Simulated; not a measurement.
The calculation's input:

```
crystal:
  lattice:
    - [3.1699696454, 0.0, 0.0]
    - [-1.5849848227, 2.7452742421, 0.0]
    - [0.0, 0.0, 10.4142336161]
  atoms:
    - { symbol: Sn, position: [0.0, 0.0, 0.5] }
    - { symbol: Sn, position: [0.0, 0.0, 0.0] }
    - { symbol: O, position: [0.6666666667, 0.3333333333, 0.4048060831] }
    - { symbol: O, position: [0.6666666667, 0.3333333333, 0.0951939169] }
    - { symbol: O, position: [0.3333333333, 0.6666666667, 0.5951939169] }
    - { symbol: O, position: [0.3333333333, 0.6666666667, 0.9048060831] }
basis:
  ecutwfc: 420
kpoints:
  mp_grid: { grid: [12, 12, 2] }
hamiltonian:
  xc: lda
scf:
  occupations: { method: gaussian, width: 0.05 }
output:
  forces: true
  stress: true
  eigenvalues: true
  write_density: true
  write_potential: true
  elf: true
  volumetric_format: npy
```

Launched as:

```sh
dft run input.yaml --threads 2 --pin off --max-ram 5120MiB --backend cpu --events-out ev --progress --plain --runs-dir out
```

Below, planes, directions and counts refer to the conventional cell (a = 3.17 Å, b = 3.17 Å, c = 10.41 Å, α = 90.00°, β = 90.00°, γ = 120.00°).

Space group P6₃/mmc; a cell that goes back to a database of computed crystals (as listed there, or changed since), not necessarily the ambient phase.

The calculation used DFT LDA, scalar-relativistic, plane waves, PAW.

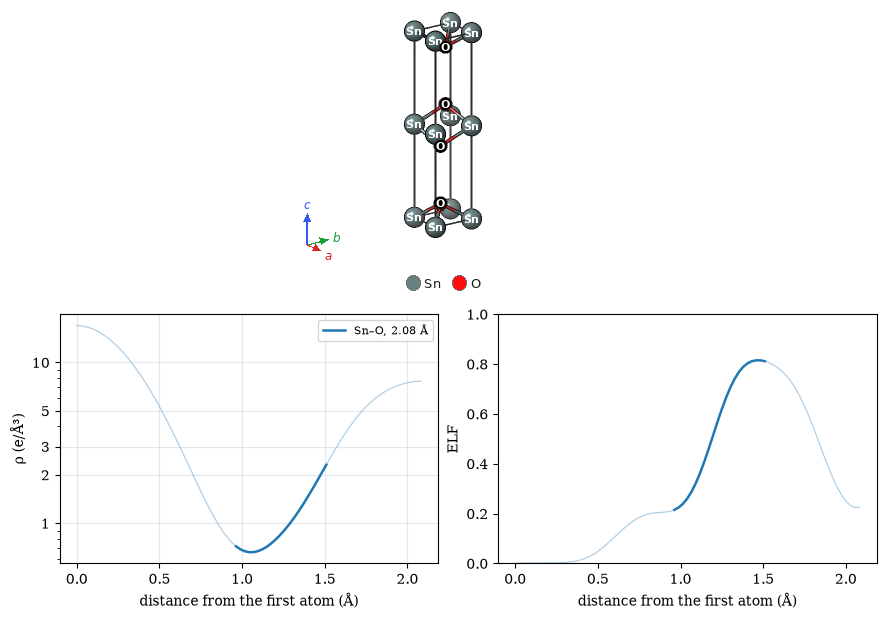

SnO$_{2}$. Valence charge density (pseudo) and ELF along straight lines between neighbouring atoms. Thin, pale parts lie inside the atomic spheres. The structure is drawn too.

The density is the valence pseudo-density of a PAW calculation; it isn't the true density close to the nuclei.

### What can be read from the curves?

Sn–O (2.08 Å): ρ is about 0.66 e/Å³ halfway; the ELF peaks at about 0.80 in the valence shell of O, 0.6 Å from its nucleus, and is about 0.25 at the midpoint (no shared electron pair shows on this line).
